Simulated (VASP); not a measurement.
**A series of single points on BeTe**

System: BeTe (F-43m, 2 atoms in the cell).
Method: Kohn-Sham DFT of a periodic cell, PBEsol, VASP PAW PBE potentials, recommended, no spin polarisation (VASP 6.6.1).

The 7 runs differ only in the geometry, by an even scaling of the cell at fixed fractional positions. The structure derives from an entry of the Crystallography Open Database.

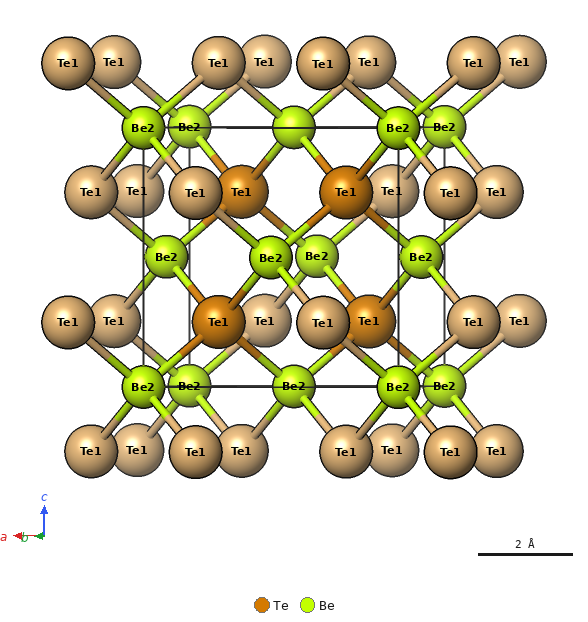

Figure 1. The structure of run 4 (ball-and-stick view of the cell 4 times as large as that of the calculation, set on its symmetry axes, seen at an oblique angle; neighbours outside the cell are drawn fainter; atoms are numbered from 1 in the order of the input).

### INCAR of run 4
```
  PREC = Accurate
  ENCUT = 520
  EDIFF = 1E-7
  ISMEAR = -1
  SIGMA = 0.05
  LREAL = False
  LASPH = True
  NELM = 80
  ALGO = Normal
  ISIF = 2
  LWAVE = False
  LCHARG = True
  GGA = PS
  LELF = True
  LVHAR = True
  NBANDS = 11
```

### KPOINTS of run 4
```
regular mesh
0
Gamma
  8 8 8
```

### POSCAR of run 4
```
BeTe
1.0
    0.0000000000      2.7700000000      2.7700000000
    2.7700000000      0.0000000000      2.7700000000
    2.7700000000      2.7700000000      0.0000000000
Te Be
1 1
Direct
    0.7500000000      0.7500000000      0.7500000000
    0.0000000000      0.0000000000      0.0000000000
```

Command:
```bash
cat potpaw_PBE.64/Te/POTCAR potpaw_PBE.64/Be/POTCAR > POTCAR
mpirun -np 1 vasp_std > vasp.out
```

Run 5 has the same physical settings and fractional positions; its lattice vectors (Å) are:
```
   0.000000    2.788345    2.788345
   2.788345    0.000000    2.788345
   2.788345    2.788345    0.000000
```

### Results, with one run withheld

| run | volume per atom (Å³) | free energy per atom, from the lowest run given (meV) | pressure (GPa) | gap on the mesh (eV) |
| --- | --- | --- | --- | --- |
| 1 | 19.979 | 45.24 | 7.43 | 1.56 |
| 2 | 20.404 | 27.93 | 5.64 | 1.62 |
| 3 | 20.829 | 15.16 | 4.01 | 1.67 |
| 4 | 21.254 | 6.49 | 2.54 | 1.73 |
| 5 | 21.679 | ? | ? | ? |
| 6 | 22.104 | 0.00 | −0.01 | 1.83 |
| 7 | 22.529 | 1.52 | −1.12 | 1.88 |

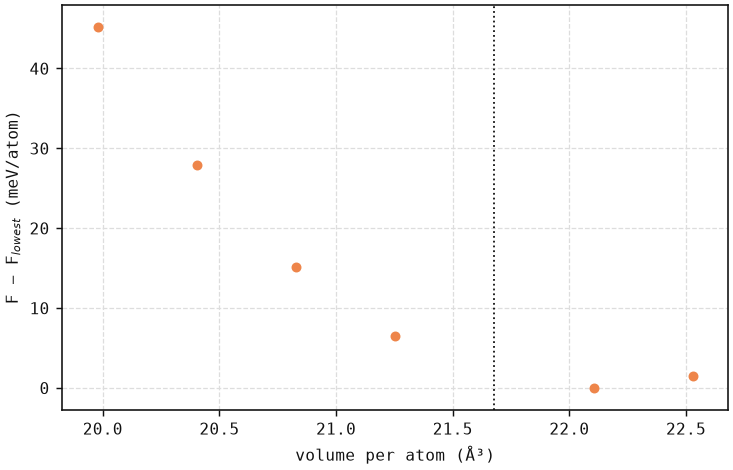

Figure 2. Free energy per atom of the runs given; the dotted line marks run 5.

Estimate the energy of run 5 from the others.

A cubic polynomial in V^(−2/3) (the Birch–Murnaghan form), fitted to the 6 runs given, misses them by under 0.01 meV per atom. With x = V^(−2/3) − 0.13075 Å⁻², it reads F = 8.2297 + 4369 x + 5.7976e+05 x² − 17918 x³ (meV per atom). At run 5 it gives 1.55 meV per atom, and the run itself gives 1.55. The slope of the fit gives a pressure −dF/dV of 1.20 GPa there, and the run prints 1.20 GPa. The fit has its minimum at 22.100 Å³ per atom, where V d²F/dV² gives 60.3 GPa: the bulk modulus at this level, since symmetry fixes the shape and the positions. The gap on the mesh goes, without turning, from 1.56 eV in run 1 to 1.88 eV in run 7; run 5 has 1.78 eV. These are gaps of this functional on this mesh, which can miss the band edges; they aren't the measured gap.

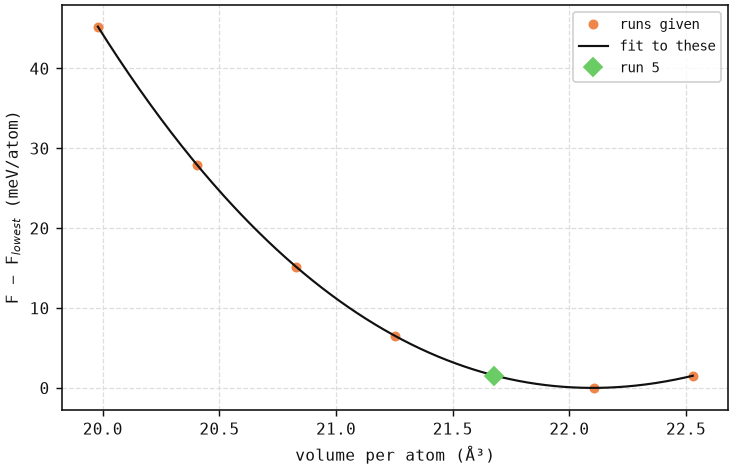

Figure 3. The fit and the withheld run.

### OSZICAR and lines of OUTCAR (run 5)
```
N       E                     dE             d eps       ncg     rms          rms(c)
DAV:   1     0.194945977062E+02    0.19495E+02   -0.32396E+03   638   0.576E+02
DAV:   2    -0.723231987330E+01   -0.26727E+02   -0.25385E+02   811   0.973E+01
DAV:   3    -0.835779417459E+01   -0.11255E+01   -0.11237E+01   850   0.211E+01
DAV:   4    -0.836948779135E+01   -0.11694E-01   -0.11692E-01   764   0.235E+00
DAV:   5    -0.836969107522E+01   -0.20328E-03   -0.20328E-03   811   0.302E-01    0.414E+00
DAV:   6    -0.825324324983E+01    0.11645E+00   -0.11317E-01   751   0.132E+00    0.247E+00
DAV:   7    -0.821273624248E+01    0.40507E-01   -0.10796E-01   743   0.139E+00    0.439E-01
DAV:   8    -0.821272440590E+01    0.11837E-04   -0.55207E-03   734   0.424E-01    0.943E-02
DAV:   9    -0.821283652734E+01   -0.11212E-03   -0.19103E-04   782   0.860E-02    0.298E-02
DAV:  10    -0.821285336076E+01   -0.16833E-04   -0.34504E-05   706   0.284E-02    0.135E-02
DAV:  11    -0.821285357234E+01   -0.21158E-06   -0.10095E-06   804   0.624E-03    0.964E-03
DAV:  12    -0.821285416988E+01   -0.59755E-06   -0.10625E-06   710   0.622E-03    0.452E-03
DAV:  13    -0.821285421914E+01   -0.49254E-07   -0.33193E-08   606   0.915E-04
   1 F= -.82128542E+01 E0= -.82128542E+01  d E =-.434531E-09
[... from OUTCAR:]
  free energy    TOTEN  =        -8.21285422 eV
  energy without entropy =       -8.21285422  energy(sigma->0) =       -8.21285422
 E-fermi :   6.2339     XC(G=0):  -9.3188     alpha+bet :-11.2028
  free  energy   TOTEN  =        -8.2128542191 eV
  energy  without entropy=       -8.2128542187  energy(sigma->0) =       -8.21285422
```

Wall-clock times with 2 atoms in the input: PBEsol equation of state (6 runs), 14 to 19 s each; PBEsol single point, 17 s. They ran on one MPI rank of Intel Xeon Platinum 8488C (Sapphire Rapids). This isn't a like-for-like benchmark. The hosts were shared with other jobs.
